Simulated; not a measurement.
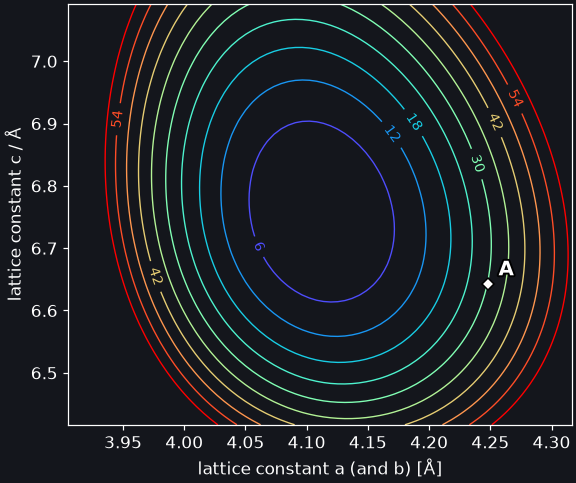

InP (P6_3mc, No. 186; 4 atoms in the cell). The energy is mapped over the lattice constants a and c of the conventional cell. First axis: lattice constant a (and b). Second axis: lattice constant c. Nothing is relaxed (fractional coordinates fixed). Grid: 7 × 7 points. Points are written as (first, second). All energies are given in meV/atom relative to the lowest grid point. The band gap closes in part of the range. Method: DFT LDA, scalar-relativistic, plane waves, PAW. Settings: cutoff 420 eV, k-mesh 9×9×4 in the order of the run's cell vectors, gaussian smearing 0.05 eV, no spin polarisation.

Drawn: contour lines labelled in meV/atom (none above 60), the point A. Between grid points the surface is interpolated.

Is A at rest? If not, where is it pushed?

Answer. A, at (4.248 Å, 6.642 Å), is not a stationary point. The computed force is 390 meV/atom for each Å towards smaller values of lattice constant a (and b) and 42 meV/atom for each Å towards larger values of lattice constant c.

PAW datasets: the set soft_1.

The run behind this (4 atoms in its input) needed 5.4 min (wall time) on one thread of AMD EPYC 7R43 (Zen 3). The command was `dft run input.yaml --threads 1 --pin off --max-ram 2048MiB --backend cpu --events-out ev --progress --plain --runs-dir out`. The host was shared, so the time is rough. The program was a development build.
